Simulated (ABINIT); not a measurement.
InGaP2: band-structure run (part 3 of 3)

The same run, continued: InGaP2 (R3m, 4 atoms in the cell); Kohn-Sham DFT of a periodic cell, r2SCAN, JTH PAW PBE v2.0, no spin polarisation (ABINIT 10.8.3); cutoff 707.5 eV, 6×6×6 k-mesh, fermi-dirac of 0.05 eV. The structure derives from a Materials Project entry.

Geometry of the input (Å; fractional positions):
```
2.0274  1.1705  6.6343
-2.0274  1.1705  6.6343
0.0000  -2.3410  6.6343
In 0.4998  0.4998  0.4998
Ga 0.9998  0.9998  0.9998
P  0.3700  0.3700  0.3700
P  0.8804  0.8804  0.8804
```

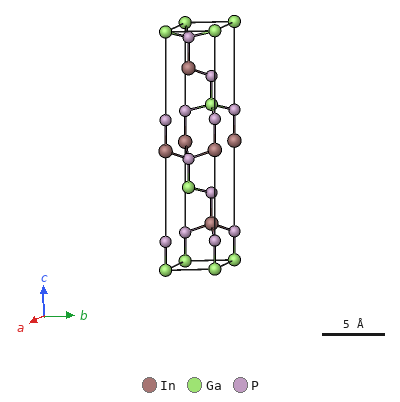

Fig. 1: The input geometry (ball-and-stick view of the cell 3 times as large as that of the calculation, set on its symmetry axes, seen slightly off an axis).

The program's output, continued:
```
  6.66E-12  8.69E-12  3.02E-12  3.12E-12  8.52E-12  5.25E-12  7.84E-12  7.88E-12
  5.48E-12  6.10E-12  7.64E-12  2.16E-12  3.93E-12  5.98E-12  2.79E-12  8.57E-12
  8.32E-12  4.97E-12  3.62E-12  3.10E-12  3.01E-12  3.18E-12  6.24E-12  2.01E-12
  4.23E-12  4.25E-12  1.90E-08  3.05E-07
 -3.9521E-01 -3.9377E-01 -3.9184E-01 -3.9046E-01 -3.8983E-01 -3.8180E-01
 -3.7455E-01 -3.7406E-01 -3.7158E-01 -3.6961E-01 -2.1630E-01 -2.0691E-01
 -6.3531E-02 -3.8345E-02  4.6173E-02  5.2358E-02  7.8101E-02  9.7208E-02
  2.5326E-01  2.8599E-01  3.3322E-01  3.4184E-01  3.7913E-01  3.9966E-01
  4.2798E-01  4.4916E-01  5.1833E-01  5.3896E-01
 Non-SCF case, kpt   12 (  0.50000  0.06247 -0.06247), residuals and eigenvalues=
  4.26E-12  8.16E-12  3.63E-12  2.72E-12  9.52E-12  8.92E-12  4.45E-12  6.42E-12
  5.63E-12  6.61E-12  8.34E-12  5.54E-12  7.66E-12  6.69E-12  3.28E-12  5.99E-12
  2.23E-12  8.27E-12  6.10E-12  6.07E-12  1.00E-11  3.37E-12  4.97E-12  7.04E-12
  4.68E-12  1.92E-10  1.52E-08  3.62E-08
 -3.9514E-01 -3.9383E-01 -3.9187E-01 -3.9042E-01 -3.8988E-01 -3.8164E-01
 -3.7455E-01 -3.7413E-01 -3.7148E-01 -3.6977E-01 -2.1425E-01 -2.0534E-01
 -6.3751E-02 -3.8141E-02  4.0711E-02  4.8226E-02  7.4732E-02  9.0796E-02
  2.7512E-01  3.0431E-01  3.2964E-01  3.3952E-01  3.6661E-01  3.7977E-01
  4.4432E-01  4.7001E-01  4.9451E-01  5.1648E-01
 Non-SCF case, kpt   13 (  0.50000  0.09371 -0.09371), residuals and eigenvalues=
  8.74E-12  3.42E-12  2.46E-12  4.09E-12  9.46E-12  4.39E-12  9.47E-12  7.90E-12
  7.77E-12  6.02E-12  4.59E-12  8.82E-12  8.82E-12  4.23E-12  3.35E-12  3.28E-12
  4.59E-12  7.43E-12  3.58E-12  3.49E-12  4.12E-12  2.65E-12  5.75E-12  6.64E-12
  8.46E-11  2.35E-09  2.34E-08  1.19E-07
 -3.9504E-01 -3.9394E-01 -3.9190E-01 -3.9037E-01 -3.8995E-01 -3.8145E-01
 -3.7457E-01 -3.7419E-01 -3.7131E-01 -3.7001E-01 -2.1122E-01 -2.0314E-01
 -6.4779E-02 -3.8714E-02  3.2933E-02  4.1177E-02  7.4313E-02  8.6962E-02
  3.0055E-01  3.0951E-01  3.2752E-01  3.4506E-01  3.6323E-01  3.7077E-01
  4.5459E-01  4.7180E-01  4.8575E-01  4.9815E-01
 Non-SCF case, kpt   14 (  0.50000  0.12495 -0.12495), residuals and eigenvalues=
  6.02E-12  7.60E-12  9.61E-12  8.29E-12  9.78E-12  6.80E-12  6.68E-12  9.18E-12
  6.46E-12  8.47E-12  7.99E-12  3.01E-12  6.17E-12  3.73E-12  4.17E-12  5.60E-12
  3.08E-12  9.27E-12  6.52E-12  6.21E-12  6.49E-12  5.24E-12  4.77E-12  6.21E-12
  2.84E-09  1.35E-09  4.99E-07  6.34E-06
 -3.9496E-01 -3.9404E-01 -3.9193E-01 -3.9029E-01 -3.9004E-01 -3.8129E-01
 -3.7456E-01 -3.7423E-01 -3.7108E-01 -3.7031E-01 -2.0792E-01 -2.0095E-01
 -6.7108E-02 -4.0971E-02  2.6952E-02  3.5080E-02  7.6400E-02  8.6879E-02
  2.9499E-01  2.9975E-01  3.4541E-01  3.5858E-01  3.6536E-01  3.8473E-01
  4.5096E-01  4.5513E-01  4.8952E-01  4.9408E-01
 Non-SCF case, kpt   15 (  0.50000  0.15618 -0.15618), residuals and eigenvalues=
  3.56E-12  8.57E-12  7.81E-12  6.47E-12  7.42E-12  7.98E-12  5.55E-12  4.55E-12
  3.90E-12  7.11E-12  5.59E-12  9.10E-12  9.54E-12  9.19E-12  3.58E-12  2.84E-12
  6.45E-12  4.48E-12  3.08E-12  5.45E-12  2.85E-12  3.91E-12  4.10E-12  4.72E-12
  1.77E-10  3.66E-09  2.10E-07  2.71E-06
 -3.9492E-01 -3.9412E-01 -3.9194E-01 -3.9023E-01 -3.9012E-01 -3.8122E-01
 -3.7451E-01 -3.7428E-01 -3.7081E-01 -3.7060E-01 -2.0561E-01 -1.9952E-01
 -7.0212E-02 -4.4552E-02  2.5251E-02  3.4138E-02  7.9443E-02  8.8975E-02
  2.8061E-01  2.8445E-01  3.5247E-01  3.6555E-01  3.8419E-01  4.0393E-01
  4.4246E-01  4.5411E-01  4.7977E-01  4.9469E-01
 Non-SCF case, kpt   16 (  0.50000  0.18742 -0.18742), residuals and eigenvalues=
  8.89E-12  8.96E-12  5.14E-12  6.16E-12  3.76E-12  6.94E-12  2.60E-12  7.07E-12
  7.64E-12  2.96E-12  2.96E-12  3.40E-12  2.67E-12  7.26E-12  5.86E-12  6.24E-12
  7.56E-12  2.45E-12  9.94E-12  2.26E-12  3.47E-12  2.31E-12  9.45E-12  3.82E-12
  3.98E-10  5.74E-09  3.58E-08  1.05E-05
 -3.9495E-01 -3.9413E-01 -3.9193E-01 -3.9026E-01 -3.9010E-01 -3.8120E-01
 -3.7442E-01 -3.7436E-01 -3.7089E-01 -3.7051E-01 -2.0602E-01 -1.9948E-01
 -7.2169E-02 -4.7035E-02  2.8269E-02  3.8877E-02  8.2244E-02  9.1749E-02
  2.6796E-01  2.7240E-01  3.4800E-01  3.6367E-01  4.0222E-01  4.0513E-01
  4.4004E-01  4.6160E-01  4.7549E-01  5.0755E-01

Result for kinetic energy density :

--------------------------------------------------------------------------------
 Total kinetic energy density [Ha/Bohr^3]
)     Maximum=    1.0937E+00  at reduced coord.    0.4444    0.5889    0.4444
)     Minimum=    1.0425E-03  at reduced coord.    0.7556    0.7556    0.7444
   Integrated=    2.3789E+01
--------------------------------------------------------------------------------

--- !ResultsGS
iteration_state: {dtset: 2, }
comment   : Summary of ground state results
lattice_vectors:
- [  3.8311774,   2.2119313,  12.5370909, ]
- [ -3.8311774,   2.2119313,  12.5370909, ]
- [  0.0000000,  -4.4238626,  12.5370909, ]
lattice_lengths: [  13.29471,   13.29471,   13.29471, ]
lattice_angles: [ 33.497,  33.497,  33.497, ] # degrees, (23, 13, 12)
lattice_volume:   6.3745850E+02
convergence: {deltae:  0.000E+00, res2:  0.000E+00, residm:  9.996E-12, diffor:  0.000E+00, }
etotal    :  -1.20406495E+02
entropy   :   0.00000000E+00
fermie    :   1.79427160E-01
cartesian_stress_tensor: null
pressure_GPa: null
xred      :
- [  4.9975E-01,   4.9975E-01,   4.9975E-01, In]
- [  9.9978E-01,   9.9978E-01,   9.9978E-01, Ga]
- [  3.7004E-01,   3.7004E-01,   3.7004E-01,  P]
- [  8.8043E-01,   8.8043E-01,   8.8043E-01,  P]
cartesian_forces: null
force_length_stats: {min: null, max: null, mean: null, }
...

 Integrated electronic density in atomic spheres:
 ------------------------------------------------
 Atom  Sphere_radius  Integrated_density
    1        2.50645         11.23672948
    2        2.10359         10.99648878
    3        1.60765          1.54303553
    4        1.60765          1.56711980

================================================================================

 ----iterations are completed or convergence reached----

 Mean square residual over all n,k,spin=   58.949E-13; max=  99.964E-13
 reduced coordinates (array xred) for    4 atoms
       0.499753000346      0.499753000346      0.499753000324
       0.999781000686      0.999781000686      0.999781000664
       0.370042000260      0.370042000260      0.370042000237
       0.880425000605      0.880425000605      0.880425000583

 cartesian coordinates (angstrom) at end:
    1     -0.00000000000000    -0.00000000000000     9.94659811090000
    2      0.00000000000000    -0.00000000005292    19.89866955459999
    3      0.00000000000000     0.00000000001373     7.36495640480000
    4     -0.00000000000000    -0.00000000004029    17.52312370670000
 length scales=  1.000000000000  1.000000000000  1.000000000000 bohr
              =  0.529177210544  0.529177210544  0.529177210544 angstroms
 Eigenvalues (   eV  ) for nkpt=  16  k points:
 kpt#   1, nband= 28, wtk=  1.00000, kpt=  0.0000  0.0000  0.0000 (reduced coord)
 -10.75246  -10.68644  -10.68644  -10.61467  -10.61467  -10.29689  -10.23624  -10.23624
 -10.08078  -10.08078   -7.91650   -6.03976   -1.86545    3.17341    3.17341    4.22226
   4.39214    4.39214    5.32149    6.37149    8.51978    8.51978    8.60194    9.55491
   9.55491   12.38780   13.21652   14.34290
 kpt#   2, nband= 28, wtk=  1.00000, kpt=  0.0556  0.0000  0.0000 (reduced coord)
 -10.75217  -10.68762  -10.68564  -10.61503  -10.61456  -10.29799  -10.23685  -10.23406
 -10.08203  -10.08055   -7.88175   -6.01691   -1.84397    2.89191    3.13241    4.00684
   4.19693    4.31960    5.66483    6.58906    8.46996    8.62572    8.69556    9.46052
   9.65393   12.46991   13.39449   14.03703
 kpt#   3, nband= 28, wtk=  1.00000, kpt=  0.1111  0.0000  0.0000 (reduced coord)
 -10.75145  -10.69088  -10.68326  -10.61603  -10.61417  -10.30291  -10.23668  -10.22766
 -10.08555  -10.07976   -7.77864   -5.95017   -1.78386    2.29302    3.02002    3.30597
   4.06496    4.12580    6.22756    7.03447    8.34461    8.91760    8.94621    9.33888
   9.93508   12.51099   13.39688   13.89739
 kpt#   4, nband= 28, wtk=  1.00000, kpt=  0.1667  0.0000  0.0000 (reduced coord)
 -10.75063  -10.69561  -10.67972  -10.61753  -10.61351  -10.31391  -10.23268  -10.21829
 -10.09068  -10.07816   -7.61056   -5.84551   -1.69991    1.63811    2.53585    2.86195
   3.82442    3.86177    6.68218    7.43368    8.24176    9.11403    9.33441    9.61323
  10.35774   12.28089   12.85287   14.23442
 kpt#   5, nband= 28, wtk=  1.00000, kpt=  0.2222  0.0000  0.0000 (reduced coord)
 -10.75018  -10.70093  -10.67553  -10.61930  -10.61255  -10.33014  -10.22469  -10.20753
 -10.09645  -10.07543   -7.38294   -5.71488   -1.62302    1.05147    1.77168    2.68730
   3.49892    3.57590    6.89318    7.66214    8.19077    9.47881    9.80463   10.03858
  10.86720   11.92947   12.58067   13.91050
 kpt#   6, nband= 28, wtk=  1.00000, kpt=  0.2778  0.0000  0.0000 (reduced coord)
 -10.75049  -10.70589  -10.67127  -10.62114  -10.61132  -10.34841  -10.21486  -10.19714
 -10.10212  -10.07139   -7.10366   -5.57959   -1.60143    0.59735    1.08641    2.52053
   3.11200    3.30352    6.89355    7.73437    8.26751    9.94837   10.23856   10.25970
  11.38317   11.78293   12.72222   13.34490
 kpt#   7, nband= 28, wtk=  1.00000, kpt=  0.3333  0.0000  0.0000 (reduced coord)
 -10.75162  -10.70976  -10.66748  -10.62282  -10.60992  -10.36550  -10.20542  -10.18852
 -10.10675  -10.06631   -6.78422   -5.47427   -1.66282    0.14280    0.71443    2.37908
   2.68587    3.06878    6.81493    7.69656    8.47008   10.05630   10.26534   10.65173
  11.75893   12.06170   12.74750   13.48902
 kpt#   8, nband= 28, wtk=  1.00000, kpt=  0.3889  0.0000  0.0000 (reduced coord)
 -10.75320  -10.71237  -10.66457  -10.62417  -10.60858  -10.37921  -10.19810  -10.18241
 -10.10996  -10.06119   -6.44268   -5.44512   -1.74711   -0.40098    0.75996    2.24192
   2.27361    2.88858    6.73492    7.63770    8.69499    9.82018   10.34325   10.96755
  11.86211   11.98155   13.13623   14.20338
 kpt#   9, nband= 28, wtk=  1.00000, kpt=  0.4444  0.0000  0.0000 (reduced coord)
 -10.75454  -10.71382  -10.66277  -10.62505  -10.60761  -10.38798  -10.19363  -10.17888
 -10.11171  -10.05736   -6.11130   -5.52676   -1.76023   -0.85081    1.01077    1.80295
   2.20936    2.77507    6.68175    7.59021    8.91984    9.52227   10.49403   11.21172
  11.60715   11.77629   13.97361   14.86419
 kpt#  10, nband= 28, wtk=  1.00000, kpt=  0.5000  0.0000  0.0000 (reduced coord)
 -10.75506  -10.71426  -10.66216  -10.62535  -10.60725  -10.39095  -10.19212  -10.17775
 -10.11223  -10.05590   -5.90531   -5.64578   -1.72879   -1.04785    1.30158    1.45573
   2.18789    2.73625    6.66358    7.57174    9.09102    9.31676   10.60175   11.33277
  11.41916   11.69252   14.48237   15.03775
 kpt#  11, nband= 28, wtk=  1.00000, kpt=  0.5000  0.0312 -0.0312 (reduced coord)
 -10.75432  -10.71491  -10.66249  -10.62500  -10.60774  -10.38927  -10.19205  -10.17862
 -10.11129  -10.05746   -5.88573   -5.63037   -1.72876   -1.04343    1.25642    1.42474
   2.12524    2.64517    6.89155    7.78209    9.06748    9.30204   10.31663   10.87523
  11.64595   12.22240   14.10454   14.66585
 kpt#  12, nband= 28, wtk=  1.00000, kpt=  0.5000  0.0625 -0.0625 (reduced coord)
 -10.75232  -10.71679  -10.66330  -10.62398  -10.60914  -10.38493  -10.19209  -10.18057
 -10.10852  -10.06196   -5.82994   -5.58753   -1.73475   -1.03787    1.10781    1.31229
   2.03356    2.47068    7.48640    8.28061    8.96988    9.23872    9.97583   10.33401
  12.09064   12.78975   13.45631   14.05423
 kpt#  13, nband= 28, wtk=  1.00000, kpt=  0.5000  0.0937 -0.0937 (reduced coord)
 -10.74970  -10.71955  -10.66422  -10.62239  -10.61121  -10.37969  -10.19244  -10.18223
 -10.10389  -10.06860   -5.74759   -5.52766   -1.76271   -1.05346    0.89614    1.12048
   2.02216    2.36636    8.17847    8.42211    8.91215    9.38962    9.88407   10.08910
  12.36999   12.83846   13.21795   13.55523
 kpt#  14, nband= 28, wtk=  1.00000, kpt=  0.5000  0.1249 -0.1249 (reduced coord)
 -10.74742  -10.72247  -10.66488  -10.62046  -10.61363  -10.37553  -10.19237  -10.18330
 -10.09761  -10.07652   -5.65790   -5.46808   -1.82610   -1.11488    0.73340    0.95458
   2.07894    2.36409    8.02709    8.15658    9.39899    9.75756    9.94193   10.46892
  12.27129   12.38459   13.32050   13.44471
 kpt#  15, nband= 28, wtk=  1.00000, kpt=  0.5000  0.1562 -0.1562 (reduced coord)
 -10.74644  -10.72448  -10.66510  -10.61879  -10.61568  -10.37347  -10.19087  -10.18462
 -10.09029  -10.08444   -5.59495   -5.42916   -1.91057   -1.21233    0.68712    0.92895
   2.16177    2.42112    7.63569    7.74028    9.59112    9.94719   10.45422   10.99145
  12.03992   12.35705   13.05520   13.46109
 kpt#  16, nband= 28, wtk=  1.00000, kpt=  0.5000  0.1874 -0.1874 (reduced coord)
 -10.74710  -10.72476  -10.66502  -10.61943  -10.61529  -10.37293  -10.18836  -10.18674
 -10.09241  -10.08198   -5.60622   -5.42819   -1.96382   -1.27989    0.76925    1.05791
   2.23797    2.49662    7.29170    7.41229    9.46948    9.89588   10.94502   11.02422
  11.97400   12.56068   12.93867   13.81113

== END DATASET(S) ==============================================================
================================================================================

 -outvars: echo values of variables after computation  --------
            acell      1.0000000000E+00  1.0000000000E+00  1.0000000000E+00 Bohr
           etotal1    -1.2040649507E+02
            fcart1    -3.8738514417E-21 -3.1923088115E-20 -5.4428512116E-04
                      -3.9953035720E-20  3.8377220571E-19 -1.1043299907E-03
                       2.3631478258E-19 -1.8718692617E-19  9.3152939992E-04
                      -1.9248789542E-19 -1.6466219143E-19  7.1708571191E-04
            rprim      3.8311773888E+00  2.2119312967E+00  1.2537090857E+01
                      -3.8311773888E+00  2.2119312967E+00  1.2537090857E+01
                       0.0000000000E+00 -4.4238625936E+00  1.2537090857E+01
           strten1     7.2390993542E-05  7.2390993420E-05  7.5473636661E-05
                       2.4012779631E-14  0.0000000000E+00  0.0000000000E+00
           xangst     -3.8368734739E-17 -4.0551770961E-17  9.9465981109E+00
                       9.0032394064E-17 -5.2920697089E-11  1.9898669555E+01
                       1.4036764244E-17  1.3727908350E-11  7.3649564048E+00
                      -6.0284963705E-17 -4.0288618754E-11  1.7523123707E+01
             xred      4.9975300035E-01  4.9975300035E-01  4.9975300032E-01
                       9.9978100069E-01  9.9978100069E-01  9.9978100066E-01
                       3.7004200026E-01  3.7004200026E-01  3.7004200024E-01
                       8.8042500061E-01  8.8042500061E-01  8.8042500058E-01
 Calculation completed.
```

Key numbers:

```tsv
quantity	value
outcome	converged
space group (tolerance 0.01 Å)	R3m (160)
electrons treated	36
free energy	−3276.4276 eV
Fermi energy of the self-consistent step	4.882 eV
gap on the k-point mesh	0.93 eV
gap on the band path	0.93 eV
pressure	−2.16 GPa
largest force (length of the vector)	0.057 eV/Å
```

Hardware used: one thread of AMD EPYC 9R45 (Zen 5). The host was shared with other jobs.
